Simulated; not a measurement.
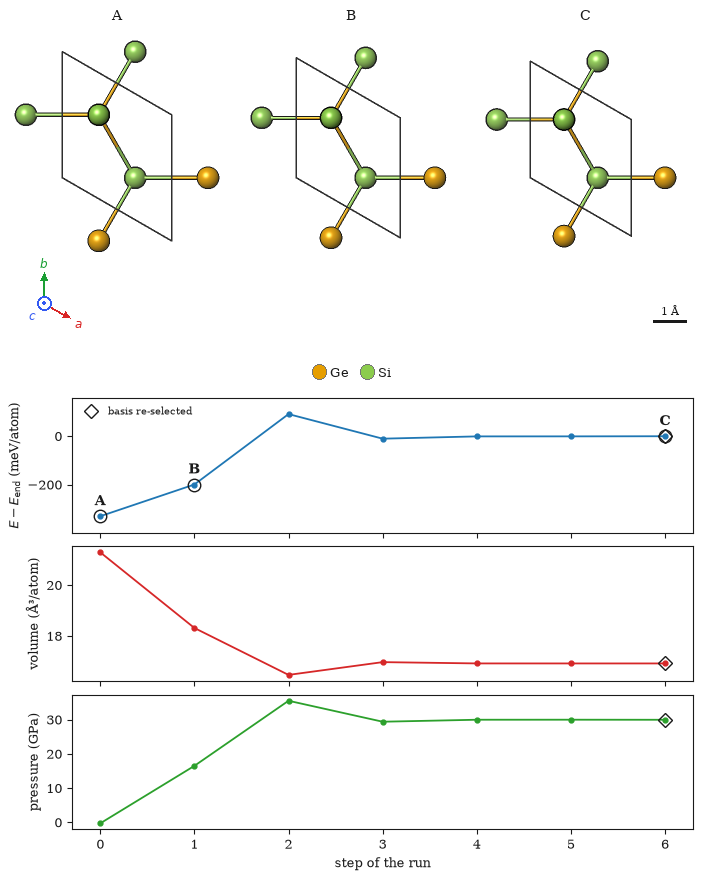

Frames of a relaxation of crystalline SiGe (set up in P6_3mc), marked on the history of the run. The picture is a ball-and-stick view of the cell of the calculation, seen along the c axis.

The run lets cell and atoms move.

The calculation used Kohn-Sham DFT of a periodic cell, PBEsol, built-in PAW.

The input:
```yaml
crystal:
  lattice:
    - [3.9044512986, 0.0, 0.0]
    - [-1.9522256493, 3.3813540124, 0.0]
    - [0.0, 0.0, 6.450783]
  atoms:
    - { symbol: Ge, position: [0.3333333333, 0.6666666667, 0.000392] }
    - { symbol: Ge, position: [0.6666666667, 0.3333333333, 0.500392] }
    - { symbol: Si, position: [0.3333333333, 0.6666666667, 0.374607] }
    - { symbol: Si, position: [0.6666666667, 0.3333333333, 0.874607] }
hamiltonian:
  xc: pbesol
  pseudopotentials: { kind: paw }
kpoints:
  mp_grid: { grid: [8, 8, 4] }
scf:
  occupations: { method: fermi_dirac, width: 0.05 }
output:
  forces: true
  stress: true
  eigenvalues: true
relax:
  f_tol: 0.01
  max_steps: 40
  cell: { stress_tol: 0.05, p_target: 30.0 }
```

Command:
```bash
dft run input.yaml --threads 2 --pin off --max-ram 5632MiB --backend cpu --events-out ev --progress --plain --runs-dir out
```

**What happens along the run?**

The largest moves relative to the cell, 0.008 Å, are those of Ge and Si atoms. Largest moves by element: Ge 0.008 Å, Si 0.008 Å. The drawn cell changes as follows: a = b 3.904 → 3.609 Å (−7.6 %), c 6.451 → 6.000 Å (−7.0 %); the volume changes by −20.5 %. Near-neighbour distances that change, for instance: Ge–Si 2.414 → 2.230 Å, Ge–Si 2.396 → 2.222 Å. The space group stays P6_3mc (No. 186). After 5 accepted moves (6 points after the start) the energy has risen by 330 meV per atom. With the target pressure of 30 GPa, the enthalpy E + pV changes by −488 meV per atom. Largest force component: 0.011 eV/Å at the start, 0.00067 eV/Å at the end. The pressure goes from −0.26 to 29.98 GPa. The SCF was repeated once at an unchanged geometry on a basis and grid sized afresh for the cell, which shifted the energy by 0.5 meV per atom at most. Energy changes below include the shifts from bases selected anew. From step 0 to 1: volume −14.0 %, energy +131 meV per atom. From step 1 to 6: volume −7.6 %, energy +199 meV per atom.

```
step  E − E(0), meV/atom  largest force component, eV/Å  pressure, GPa  volume, Å³/atom                      note
   0                0.00                         0.0105          -0.26           21.291                          
   1              130.87                         0.0088          16.52           18.317                          
   2              421.24                         0.0336          35.53           16.473                          
   3              319.85                         0.0210          29.41           16.975                          
   4              329.29                         0.0091          29.99           16.923                          
   5              329.39                         0.0007          30.00           16.923                          
   6              329.91                         0.0007          29.98           16.923  same geometry, new basis
```

The PBEsol cell relaxation behind this (4 atoms in its input) took 21 s on 2 threads of Arm Neoverse V2, with a peak memory of 0.41 GiB. The host was shared, and the program was a development build.
